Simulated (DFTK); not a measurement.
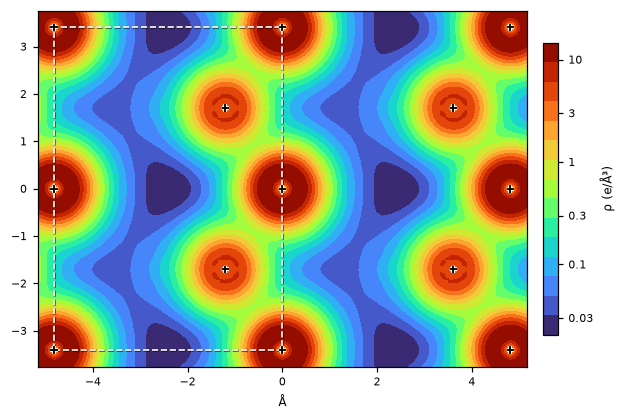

The valence pseudo-density on a plane through atoms (crosses mark nuclei in the plane).

The calculation used DFTK, Kohn-Sham DFT of a periodic cell, PBE, dojo.nc.sr.PBE.v0_4_1.standard.upf.

Candidates:
A. BN, a = 2.50 Å, b = 2.50 Å, c = 10.12 Å, α = 90.00°, β = 90.00°, γ = 120.00°. Space group R3m; a structure from a database of computed crystals, not necessarily the ambient phase; computed pressure about 3 GPa in this cell.
B. AgO, a = 4.82 Å, b = 4.82 Å, c = 4.82 Å, α = 90.00°, β = 90.00°, γ = 90.00°. Space group F-43m; computed pressure about 18 GPa in this cell.
C. ZrN, a = 4.60 Å, b = 4.60 Å, c = 4.60 Å, α = 90.00°, β = 90.00°, γ = 90.00°. Space group Fm-3m.

**Which system is this?**

Candidate B: AgO on the (101) plane of the conventional cell, which holds Ag and O. Ag–O (2.09 Å): ρ at the midpoint is about 0.66 e/Å³.

Run times: 3 timed runs behind this (PBE single point; inputs of 2 atoms) took 3.1 to 13 min of wall time each, on one thread of AMD EPYC 7571 or Intel Xeon Platinum 8375C (Ice Lake). Launch command: `julia --threads=1 run.jl`. The hosts were shared with other jobs, which can slow a run.
